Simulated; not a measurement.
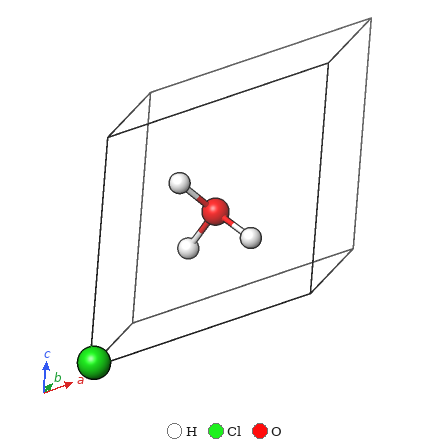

System: H₃ClO, space group R3m (No. 160). The picture shows the cell.

The given structure:
```yaml
crystal:
  lattice:
    - [2.39093, 1.38041, 3.48319]
    - [-2.39093, 1.38041, 3.48319]
    - [0.00000, -2.76081, 3.48319]
  atoms:
    - { symbol: H, position: [0.64837, 0.29677, 0.29677] }
    - { symbol: H, position: [0.29677, 0.64837, 0.29677] }
    - { symbol: H, position: [0.29677, 0.29677, 0.64837] }
    - { symbol: Cl, position: [0.01532, 0.01532, 0.01532] }
    - { symbol: O, position: [0.44679, 0.44679, 0.44679] }
```

How it was computed, with an electronic-structure code: biaxial strain in the xy plane and strain along z of a crystal, fractional coordinates fixed, by plane-wave density functional theory with PAW datasets, free energies less that of the undisturbed cell, pressure positive in compression. Level: PBEsol, no spin polarisation.

- wave cutoff: 420 eV
- k mesh: 6×6×6
- occupations: Gaussian
- smearing width: 0.05 eV
- k shift: (0, 0, 0) (mesh steps)
- start: as given

Predict the map of the energy change and pressure over strain zz and strain xx = yy. The grid: strain zz −0.05, −0.025, 0, 0.025, 0.05 ; strain xx = yy −0.05, −0.025, 0, 0.025, 0.05.

At the origin a neighbouring grid point lies 0.32 meV/atom lower, so the given structure isn't at the minimum of this landscape. The energy change is least, −0.32 meV/atom, at strain zz of −0.025 and strain xx = yy of 0, and largest, 47.57 meV/atom, at strain zz of −0.05 and strain xx = yy of −0.05. Near the origin the softest direction lies along strain zz, turned by about 7° so that strain xx = yy takes the opposite sign; the curvature across the valley is 217.5 times that along it. The pressure is least, −5.88 GPa, at strain zz of 0.05 and strain xx = yy of 0.05, and largest, 9.31 GPa, at strain zz of −0.05 and strain xx = yy of −0.05.

Energy change (meV/atom); rows strain xx = yy, columns strain zz:
```
        -0.05  -0.025      0  0.025   0.05
 -0.05  47.57   41.93  36.76  32.05  27.86
-0.025  12.05    9.48   7.36   5.65   4.34
     0  -0.25   -0.32   0.00   0.66   1.75
 0.025   7.28    9.17  11.42  14.03  16.95
  0.05  31.61   35.08  38.84  42.96  47.40
```

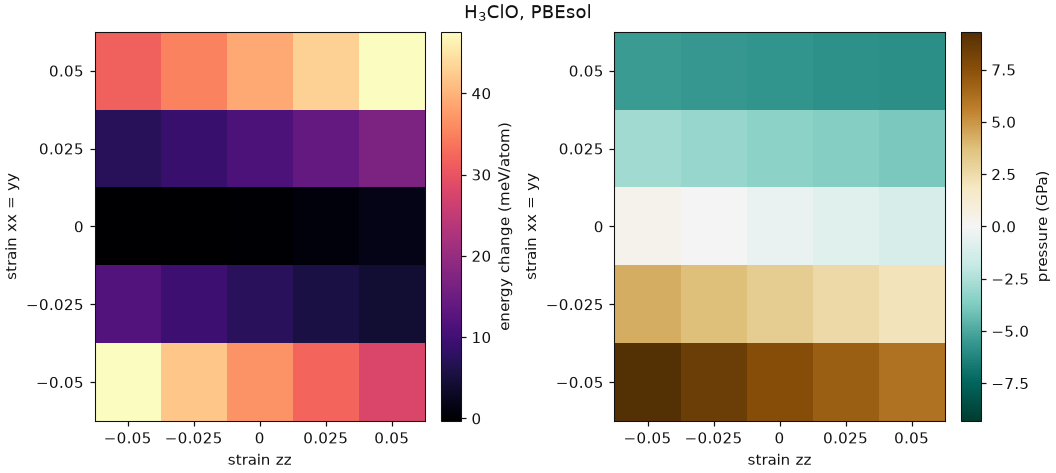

Note: reference crystal is not relaxed.

Time and hardware: 25 of the runs behind this (PBEsol single point; inputs of 5 atoms) took 2.1 to 2.7 s of wall time each (median 2.3 s), on one thread (processor not recorded). The program was a development build.
